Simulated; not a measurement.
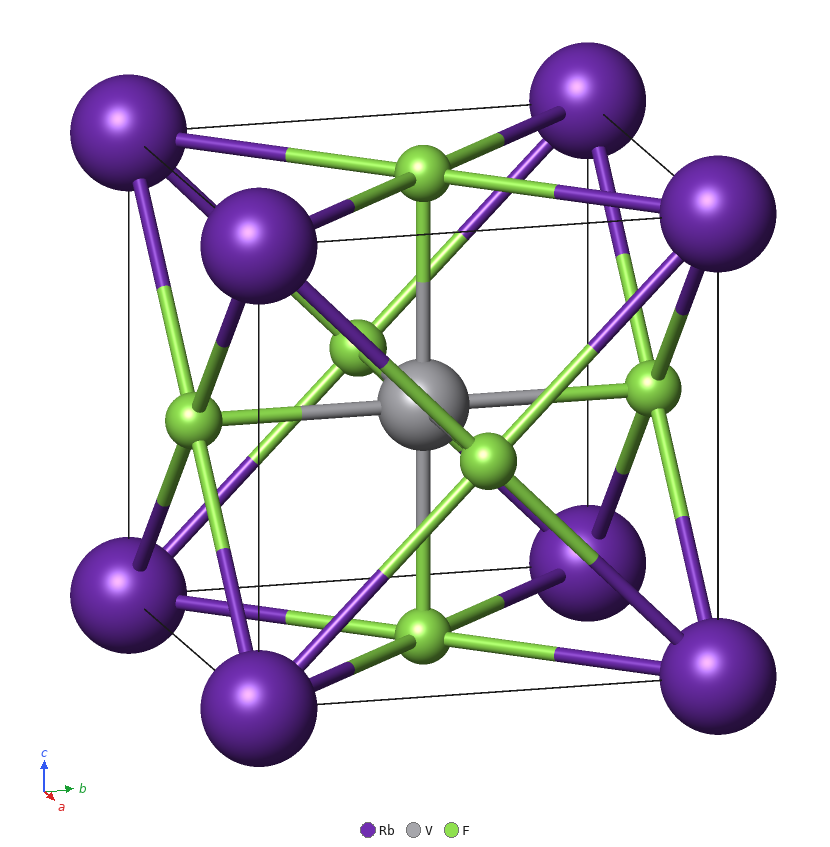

The image is a ball-and-stick drawing of a crystal, viewed slightly off an axis. Atoms at the boundary of the conventional unit cell (the box) are drawn once for each face, edge or corner they touch.

Cell parameters: a = 4.182 Å, b = 4.182 Å, c = 4.182 Å, α = 90.00°, β = 90.00°, γ = 90.00°.

A stick is drawn for F–Rb up to 3.60 Å, F–V up to 2.63 Å (cut-off distances).

Determine the stoichiometry.

RbVF3. The cell holds 1 Rb, 1 V, 3 F, counting shared atoms by their share.

Name the space group.

Pm-3m (No. 221), with Rb on 1a, V on 1b and F on 3c.

What structure family is shown?

Cubic perovskite.

Describe the bonded network.

The bonds build a three-dimensional framework.

It goes back to a structure as deposited in the Crystallography Open Database. Earlier steps of the study may have refined or changed the cell and positions. It was run through an electronic-structure code as a DFT input.

Run time: the PBE single point behind this (10 atoms in its input) needed 16 s on one thread of Arm Neoverse V2, with a peak memory of 0.58 GiB. The host was shared with other jobs. The program was a development build.
